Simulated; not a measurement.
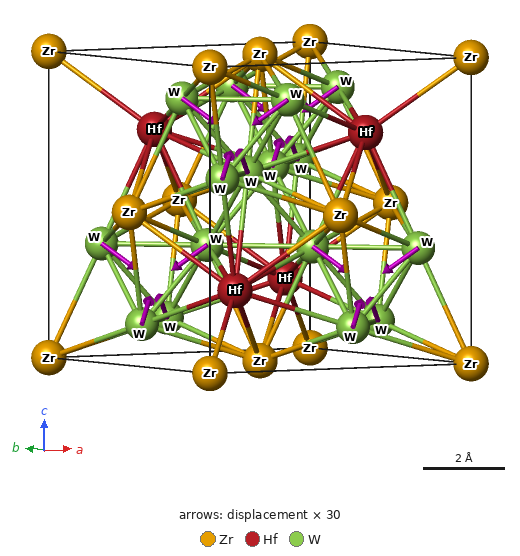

Solid HfZrW$_{4}$ (set up in F-43m) in its unrelaxed database cell. The purple arrows show how the atoms are displaced (without the part that the change of the cell carries along), magnified 30 times. Besides, all lengths are scaled by +2.8 % (volume +8.5 %). A ball-and-stick model of the conventional cell (4 times the calculation's cell), seen from a free direction. Lengths and directions refer to the drawn axes.

Theory: DFT PBEsol, scalar-relativistic, plane waves, PAW. Settings: plane-wave cutoff 420 eV; k-point mesh 8 × 8 × 8; occupations gaussian; smearing width 0.1 eV; no spin polarisation.

Q: Describe the displacements and the computed response.

A: The W atoms are displaced by 0.04 Å relative to the cell. No relaxation follows. The energy rises by 136 meV per atom. The pressure goes from −4.6 to −18.8 GPa. The largest forces, 1.1 eV/Å, act on 4 W atoms of the calculation's cell. The forces point straight back along the displacements (cosine −1.00). Both are metals. Among the bonded contacts that change: W–W 2.692 → 2.705 to 2.827 Å, Hf–W 3.156 → 3.250 Å, Hf–Zr 3.297 → 3.388 Å, W–Zr 3.156 → 3.237 Å. The space group stays F-43m (No. 216).

Of two timed runs behind this (PBEsol single point; inputs of 6 atoms), the shorter took 21 s of wall time and the longer 25 s, on one thread (processor not recorded). The program was a development build.
